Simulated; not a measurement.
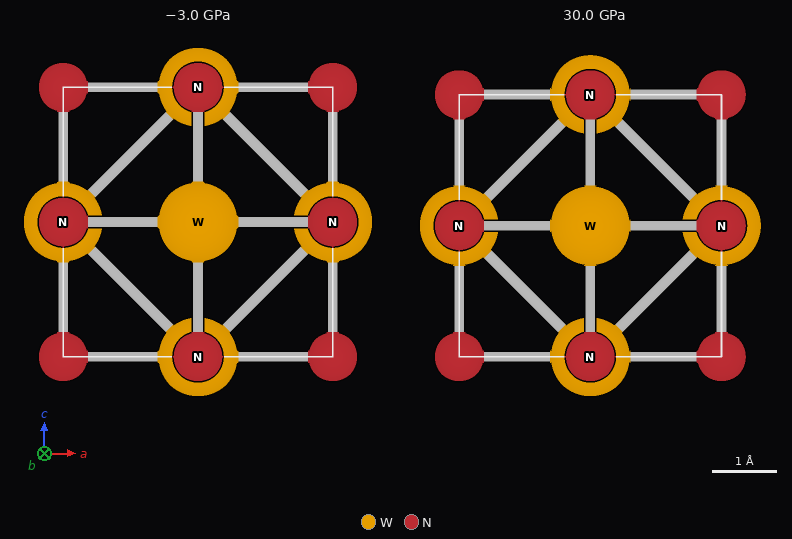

Solid W$_{3}$N$_{4}$ (set up in Pm-3m), relaxed (cell and atoms) at several target pressures. The picture shows the first and the last member. The picture is a ball-and-stick view of the cell of the calculation, seen along the b axis.

Computed with an electronic-structure code: DFT PBE, scalar-relativistic, plane waves, PAW. Set-up: plane-wave cutoff 420 eV; k-point mesh 8 × 8 × 8; occupations gaussian; smearing width 0.1 eV; no spin polarisation; cell and atoms relaxed; force threshold 0.008 eV/Å.

| pressure (GPa) | volume (Å³/atom) | a (Å) |
| --- | --- | --- |
| −3.0 | 10.802 | 4.229 |
| 0.0 | 10.706 | 4.216 |
| 3.0 | 10.614 | 4.204 |
| 8.0 | ? | ? |
| 15.0 | 10.291 | 4.161 |
| 30.0 | 9.947 | 4.114 |

> Estimate the missing row from the others, and compare with the calculation.

Murnaghan's form V = V₀(1 + B′P/B₀)^(−1/B′), with V₀ = 10.706 Å³ from the row at zero pressure, fits the other rows with B₀ = 347 GPa and B′ = 4.34 (largest miss 0.002 Å³). At 8.0 GPa it gives 10.706 × (1 + 4.34 × 8.0/347)^(−1/4.34) = 10.473 Å³ per atom. The calculation gives 10.474 Å³/atom (a = 4.185 Å). The estimate is 0.001 Å³/atom too low. From the first member to the last: W–W 2.990 → 2.909 Å, N–W 2.114 → 2.057 Å.

The whole series:

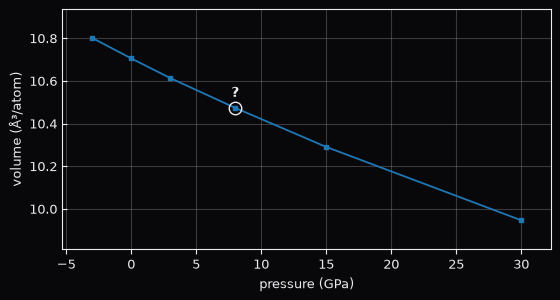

Timing: 6 of the runs behind this (inputs of 7 atoms) took 14 to 39 s of wall time each (median 19 s), on 2 threads of Intel Xeon Platinum 8259CL (Skylake/Cascade Lake). Among them: PBE cell relaxation, 14 s. Launch command: `dft run input.yaml --threads 2 --pin off --max-ram 5120MiB --backend cpu --events-out ev --progress --plain --runs-dir out`. The hosts were shared with other jobs. The program was a development build.
